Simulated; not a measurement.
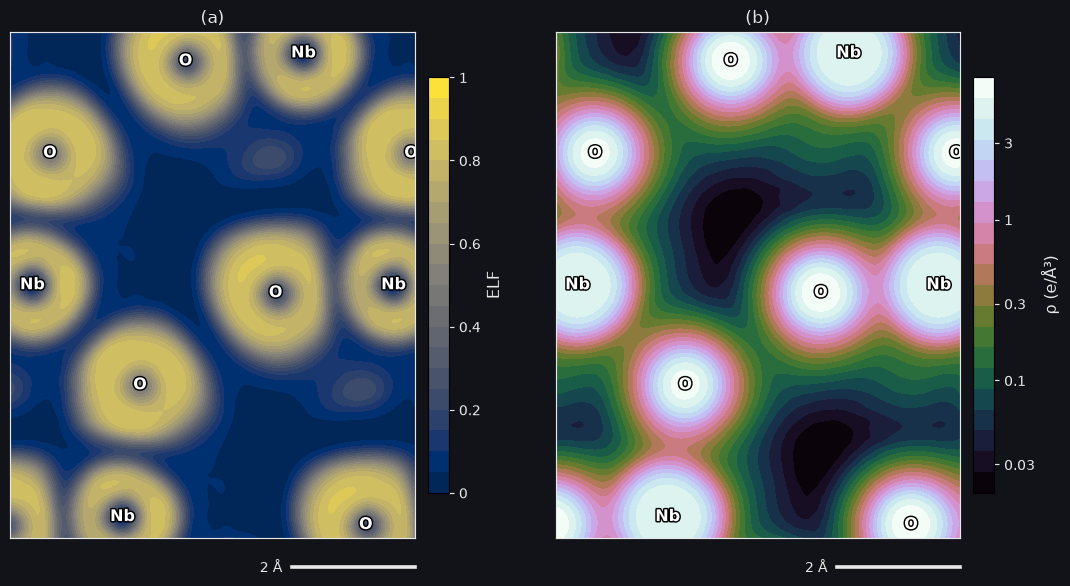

Figure. Nb$_{2}$O$_{5}$. (a) ELF; (b) valence charge density (pseudo) on the (110) plane of the conventional cell.

Space group C2; a cell that goes back to a database of computed crystals (as listed there, or changed since), not necessarily the ambient phase; not relaxed (largest force 0.9 eV/Å); computed pressure about −8 GPa in this cell.

The calculation used Kohn-Sham DFT of a periodic cell, PBE, built-in PAW.

The density is the valence pseudo-density of a PAW calculation; it isn't the true density close to the nuclei.

### Read the bonding off the picture.

- The section cuts through Nb and O sites.
- Nb–O (1.92 Å): the density is about 1.1 e/Å³ at the midpoint; the ELF peaks at about 0.80 in the valence shell of O, 0.6 Å from its nucleus, and drops to about 0.35 between the two atoms.
- Nb–O (2.18 Å): the density is about 0.59 e/Å³ at the midpoint; the ELF peaks at about 0.85 in the valence shell of O, 0.6 Å from its nucleus, and drops to about 0.20 between the two atoms; no localised pair shows between them.
- Between the atoms the lowest density in this plane is 0.02 e/Å³.
- The features right at Nb lie inside the PAW spheres, where the map follows smoothed inner orbitals and isn't to be read closely.

### Metal or insulator at this level of theory?

It is gapped, with a Kohn–Sham gap of 2.0 eV at the computed k-points (the band edges may lie off the mesh, which would make the gap smaller).

The PBE single point behind this (7 atoms in its input) took 1.7 s of wall time on 4 threads of Intel Xeon 6975P-C (Granite Rapids), with a peak memory of 0.46 GiB. Command: `dft run input.yaml --threads 4 --pin off --max-ram 11264MiB --backend cpu --events-out ev --progress --plain --runs-dir out`. The host was shared with other jobs. The program was a development build.
